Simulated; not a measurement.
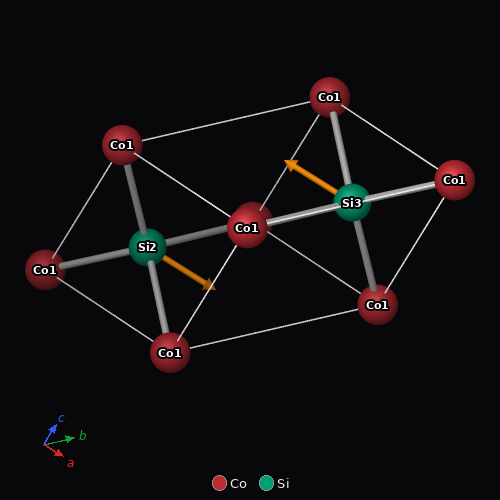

The system is CoSi₂ (Fm-3m, No. 225; 3 atoms in the cell); the picture shows the reference structure; orange arrows give the pattern of the mode. The energy is mapped over a normal mode and a strain (zone-centre modes of the 3-atom cell of this scan) (x, y and z along the cube axes). The first coordinate is: amplitude of mode 6 (328 cm⁻¹), largest displacement in the unstrained cell; the second: strain +e along z and -e/2 along x and y. Nothing is relaxed (the pattern is fixed in fractional coordinates). The scan uses a 9 × 7 grid; 35 points were computed and 28 follow by symmetry. Points are written as (first, second). Energies are in meV per cell, from the lowest grid point. The runs have no spin polarisation; a magnetic state may lie lower. Method: DFT PBE, scalar-relativistic, plane waves, PAW. Settings: cutoff 520 eV, k-mesh 12×12×12, gaussian smearing 0.15 eV, no spin polarisation.

Its coordinates:

```yaml
crystal:
  lattice:
    - [0.00000, 2.68018, 2.68018]
    - [2.68018, 0.00000, 2.68018]
    - [2.68018, 2.68018, 0.00000]
  atoms:
    - { symbol: Co, position: [0.00000, 0.00000, 0.00000] }
    - { symbol: Si, position: [0.25000, 0.25000, 0.25000] }
    - { symbol: Si, position: [0.75000, 0.75000, 0.75000] }
```

The input of one point:

```yaml
crystal:
  lattice:
    - [0.0, 2.6801763726, 2.6801763726]
    - [2.6801763726, 0.0, 2.6801763726]
    - [2.6801763726, 2.6801763726, 0.0]
  atoms:
    - { symbol: Co, position: [0.0, 0.0, 0.0] }
    - { symbol: Si, position: [0.25, 0.25, 0.25] }
    - { symbol: Si, position: [0.75, 0.75, 0.75] }
basis:
  ecutwfc: 520.0
kpoints:
  mp_grid: { grid: [12, 12, 12] }
hamiltonian:
  xc: pbe
  pseudopotentials: { kind: paw, paw: { folder: soft_1 } }
scf:
  occupations: { method: gaussian, width: 0.15 }
output:
  forces: true
  stress: true
  eigenvalues: true
  write_density: true
  write_potential: true
  elf: true
  volumetric_format: npy
```

Range: amplitude of mode 6 (328 cm⁻¹), largest displacement in the unstrained cell from −0.164 to 0.164 Å; strain +e along z and -e/2 along x and y from −7.00 to 7.00 %.

**What will the energy surface look like?**

The lowest grid point is at (0.000 Å, 0.00 %). No other kind of well shows on this grid. The highest grid point, (−0.164 Å, −7.00 %), lies 606 meV above the lowest.

```tsv
second ↓, first →	−0.164	−0.123	−0.082	−0.041	0.000	0.041	0.082	0.123	0.164
7.00	341	217	133	85	69	85	133	217	341
4.67	313	183	97	48	31	48	97	183	313
2.33	306	169	78	25	8	25	78	169	306
0.00	325	175	76	19	0	19	76	175	325
−2.33	376	206	95	31	9	31	95	206	376
−4.67	468	269	139	66	41	66	139	269	468
−7.00	606	371	217	130	103	130	217	371	606
```

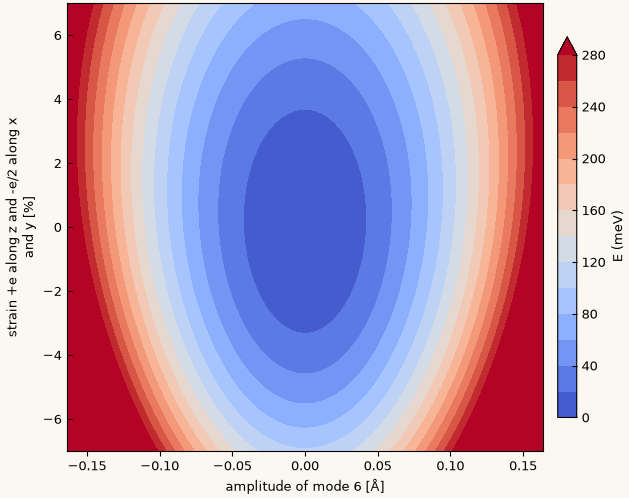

The picture shows filled contours, one colour for all values above the top of the scale. Between grid points the surface is interpolated.

Each point was launched as `dft run input.yaml --threads 2 --pin off --max-ram 4096MiB --backend cpu --events-out ev --progress --plain --runs-dir out`. The whole map (35 points run) took 7.1 min on 2 threads of Arm Neoverse N1 (shared host).
